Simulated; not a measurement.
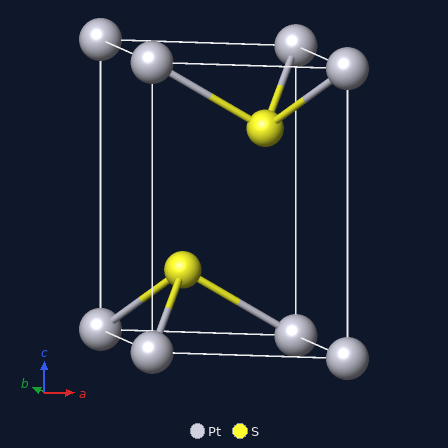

System: PtS₂, space group P-3m1 (No. 164). The picture shows the cell.

Input of the run:
```
crystal:
  lattice:
    - [3.5526392528, 0.0, 0.0]
    - [-1.7763196264, 3.0766758434, 0.0]
    - [0.0, 0.0, 5.1227220331]
  atoms:
    - { symbol: Pt, position: [0.0, 0.0, 0.0] }
    - { symbol: S, position: [0.6666666667, 0.3333333333, 0.760740262] }
    - { symbol: S, position: [0.3333333333, 0.6666666667, 0.239259738] }
kpoints:
  mp_grid: { grid: [9, 9, 4] }
hamiltonian:
  xc: r2scan
scf:
  occupations: { method: fixed }
dielectric: {}
```

Launched with:
```bash
dft run input.yaml --threads 2 --pin off --max-ram 29491MiB --backend cpu --events-out ev --progress --plain --runs-dir out
```

How it was computed, with an electronic-structure code: Born effective charges by linear response at the zone centre, in units of the proton charge, Cartesian axes of the given cell; DFT, r2SCAN, plane waves, PAW. Level: r2SCAN, no spin polarisation.

- periodic directions: 3
- potentials: PAW
- wave cutoff: 500 eV
- k mesh: 9×9×4

What does the calculation give for the mean Born effective charge of each atom? The cases: Pt; S 1; S 2.

The largest in size is that of Pt, 2.07 e, and the charges add up to 0.00 e. Pt is the most anisotropic: its diagonal components run from −0.16 to 3.18 e.

```json
{"atom": "Pt", "mean Born effective charge (e)": "2.07", "Born charge xx (e)": "3.183", "Born charge zz (e)": "-0.164"}
{"atom": "S 1", "mean Born effective charge (e)": "-1.03", "Born charge xx (e)": "-1.591", "Born charge zz (e)": "0.082"}
{"atom": "S 2", "mean Born effective charge (e)": "-1.03", "Born charge xx (e)": "-1.591", "Born charge zz (e)": "0.082"}
```

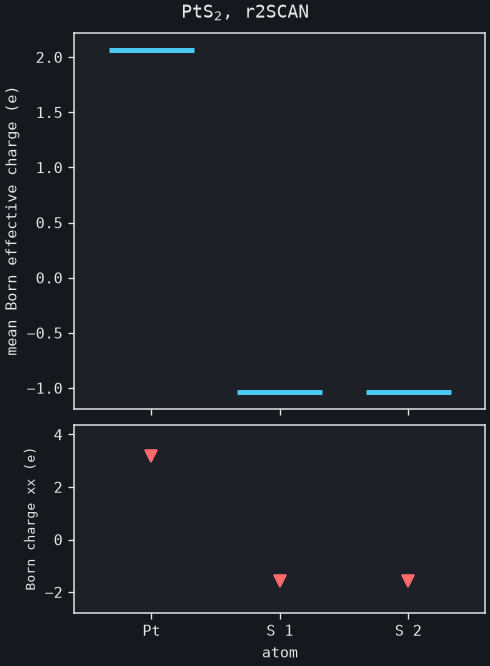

The run behind this (3 atoms in its input) took 2.3 min of wall time on 2 threads of AMD EPYC 7R13 (Zen 3), with a peak memory of 1.8 GiB. The host was shared, so the time is rough. The program was a development build.
